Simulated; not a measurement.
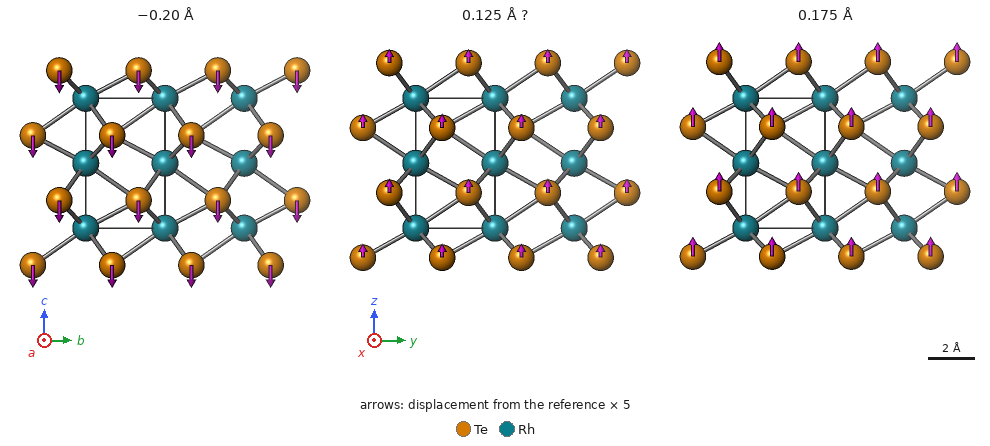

Energy scan for a crystal of TeRh (P6_3/mmc), in which the whole Te sublattice is shifted rigidly, along Cartesian [0 0 1], all else fixed. A ball-and-stick model of the cell of the calculation, repeated 1 × 2 × 1 with one cell outlined, seen along the a axis. Purple arrows: displacements from the reference.

These are results of an electronic-structure code, DFT PBEsol, scalar-relativistic, plane waves, PAW, not measurements. (plane-wave cutoff 420 eV; k-point mesh 12 × 12 × 8; occupations gaussian; smearing width 0.15 eV; no spin polarisation). Energies (free energies at the smearing named) are counted from the cell as listed in its source, which wasn't relaxed.

```json
{"displacement (Å)": "−0.200", "energy change (meV/cell)": "141.7"}
{"displacement (Å)": "−0.100", "energy change (meV/cell)": "35.1"}
{"displacement (Å)": "0.000", "energy change (meV/cell)": "0.0"}
{"displacement (Å)": "0.025", "energy change (meV/cell)": "2.2"}
{"displacement (Å)": "0.050", "energy change (meV/cell)": "8.8"}
{"displacement (Å)": "0.075", "energy change (meV/cell)": "19.8"}
{"displacement (Å)": "0.125", "energy change (meV/cell)": "?"}
{"displacement (Å)": "0.150", "energy change (meV/cell)": "79.1"}
{"displacement (Å)": "0.175", "energy change (meV/cell)": "108.0"}
```

Question: One row is withheld. What is its energy?

Answer: A straight line between the two neighbours gives 59.3 meV/cell. A cubic through the four nearest rows (0.050, 0.075, 0.150, 0.175) gives, with Lagrange weights, (−0.2000)(8.8) + (0.5000)(19.8) + (1.0000)(79.1) + (−0.3000)(108.0) = 54.8 meV/cell. The calculation gives 54.9 meV/cell, so the cubic is 0.1 meV/cell too low and the straight line 4.4 meV/cell too high, as the curve bends upwards here.

The whole profile:

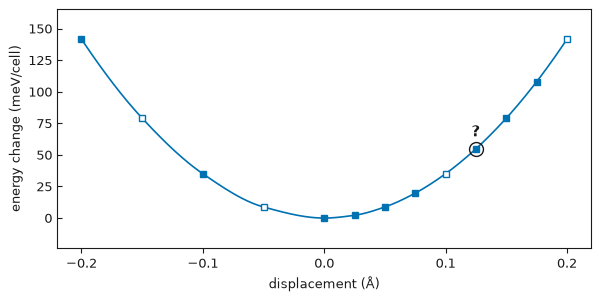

Run times: 9 of the runs behind this (PBEsol single point; inputs of 4 atoms) needed 22 to 30 s of wall time each (median 27 s), on one thread of Arm Neoverse V1. Launch command: `dft run input.yaml --threads 1 --pin off --max-ram 2560MiB --backend cpu --events-out ev --progress --plain --runs-dir out`. The hosts were shared with other jobs. The program was a development build.
